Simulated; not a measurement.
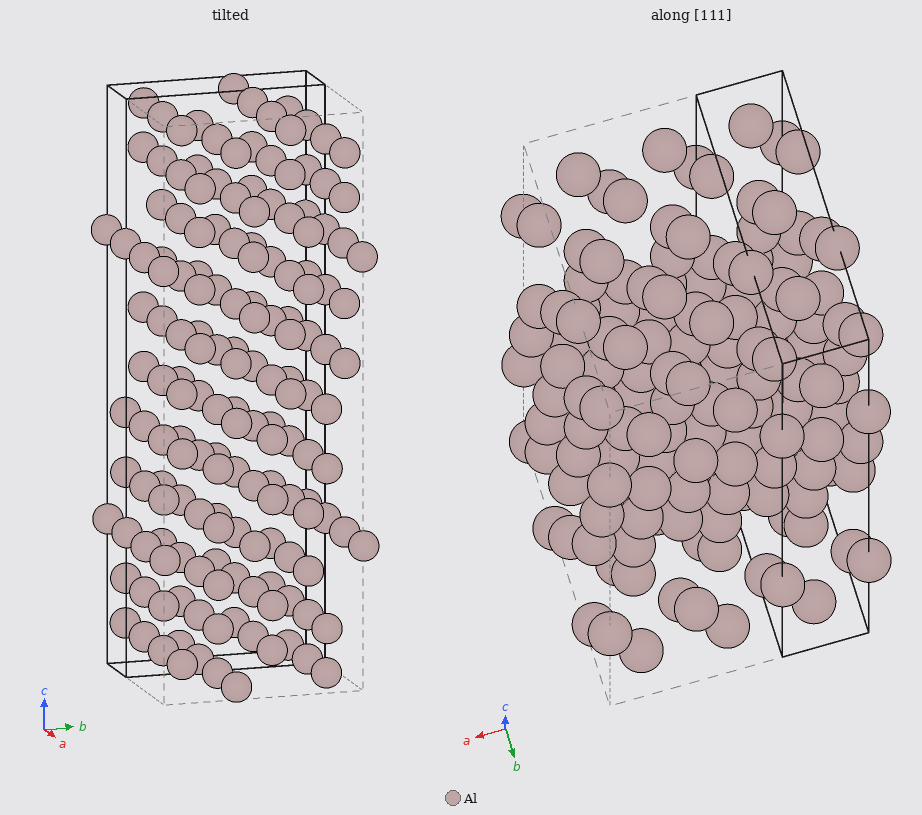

A spheres-only rendering, viewed slightly off an axis and along [111]. Shown are 3×1×1 repeats of the drawn cell (a repeat of the simulation cell), one of them outlined in solid lines.

- The element is aluminium.
- Within 0.01 Å the space group is Cmcm (No. 63), base-centred orthorhombic.
- The cell holds 44 atoms.

The model was built from a structure based on an entry of the Crystallography Open Database. Atoms and cell were optimised with the program, DFT PBE, scalar-relativistic, plane waves, PAW.

A run of the PBE cell relaxation behind this (22 atoms in its input) took 3.4 min of wall time on 4 threads of Arm Neoverse V2, with a peak memory of 1.6 GiB. The host was shared with other jobs. The program was a development build.
